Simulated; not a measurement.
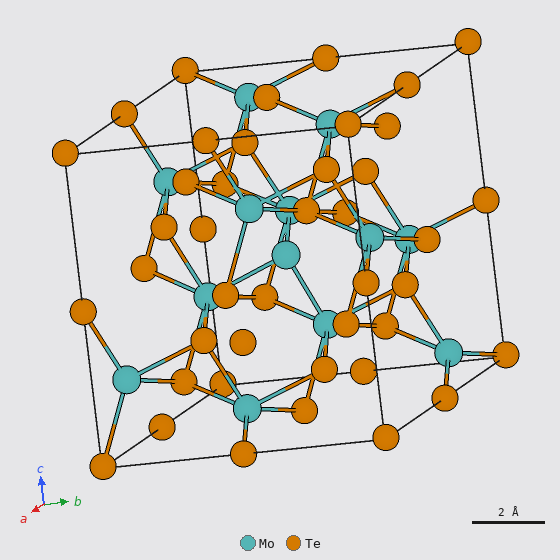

A ball-and-stick rendering, viewed slightly off an axis. The lines enclose the supercell; boundary atoms appear with their images. The host is Te$_{2}$Mo, in a cell of 36 sites, and the cell is neutral.

Q: How does this supercell depart from the perfect host?

A: Molybdenum on a tellurium site (an antisite). It is bonded to three Mo in a trigonal pyramidal arrangement at about 2.7 to 2.8 Å.

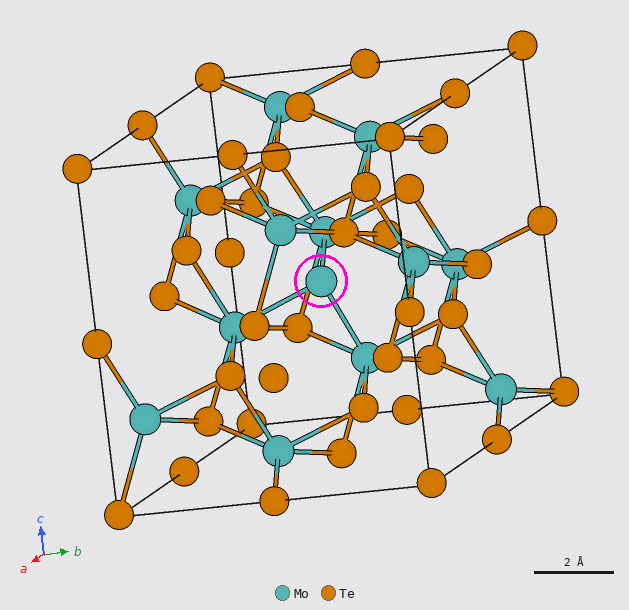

The same cell with a ring at the defect's site.

It goes back to a structure listed in the Materials Project, repeated into a supercell with a point defect put in. Earlier steps of the study, as a rule a relaxation of our own, may have changed the cell and positions, so they can lie some per cent off the listed ones. It was set up as input for a calculation with the program.

Run time: a run of the PBE+D3(BJ) relaxation behind this (36 atoms in its input) was stopped at its time limit after 35 min of wall time on 4 threads of Arm Neoverse V2, with a peak memory of 6.1 GiB. The machine was shared, so the time is rough. The program was a development build.
